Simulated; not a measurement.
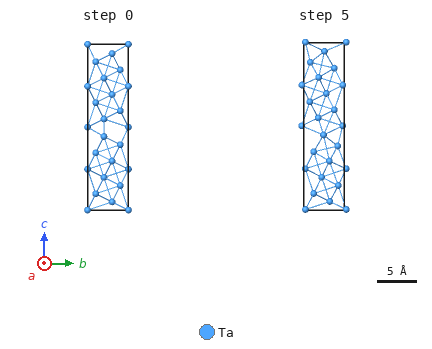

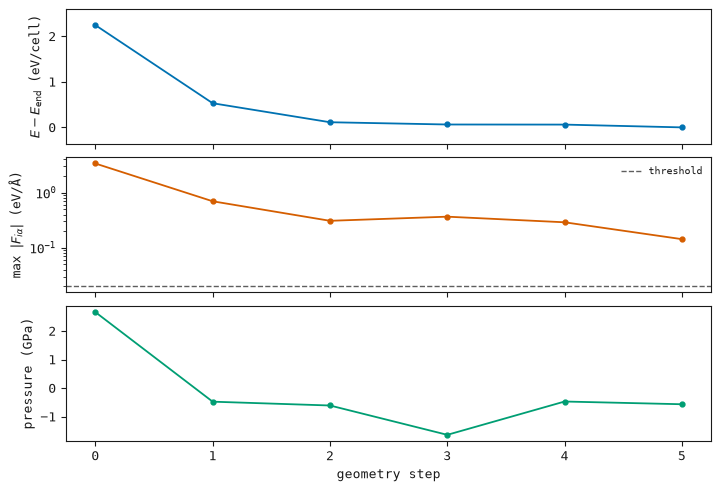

First and last geometry of a relaxation of an interface cell of composition Ta, with the history of the run. Style: ball-and-stick. Shown: the cell of the calculation, along the a axis.

Case: symmetric tilt boundary Sigma 5 (3 1 0), mirror on a plane, shift [0.5, 0].

Computed with DFT PBE, scalar-relativistic, plane waves, PAW. (plane-wave cutoff 420 eV; k-point mesh 10 × 10 × 2; occupations gaussian; smearing width 0.1 eV; no spin polarisation; cell relaxed at fixed a, b, alpha, beta, gamma; force threshold 0.02 eV/Å; at most 60 steps)

Question: Did the run converge, and what did it change?

Answer: The run was cut off at its time limit before it had confirmed the relaxation, so the last structure need not be the relaxed one. The energy falls by 2.245 eV per cell of the calculation in 5 geometry steps. Largest force component: 3.4 eV/Å at the start, 0.14 eV/Å at the end. The pressure goes from 2.66 to −0.57 GPa. The largest moves relative to the cell, 0.47 Å, are those of Ta atoms. The volume changes by +0.9 %, with a unchanged at 3.319 Å, b unchanged at 5.504 Å, c 21.290 → 21.481 Å (+0.9 %). Some distances before and after: Ta–Ta 2.418 → 3.035 Å, Ta–Ta 3.756 → 3.185 Å, Ta–Ta 3.910 → 3.514 Å, Ta–Ta 3.319 → 3.708 Å. Cost: 21 min on 4 threads of Arm Neoverse V1, on a shared host, peak memory 3 GiB.
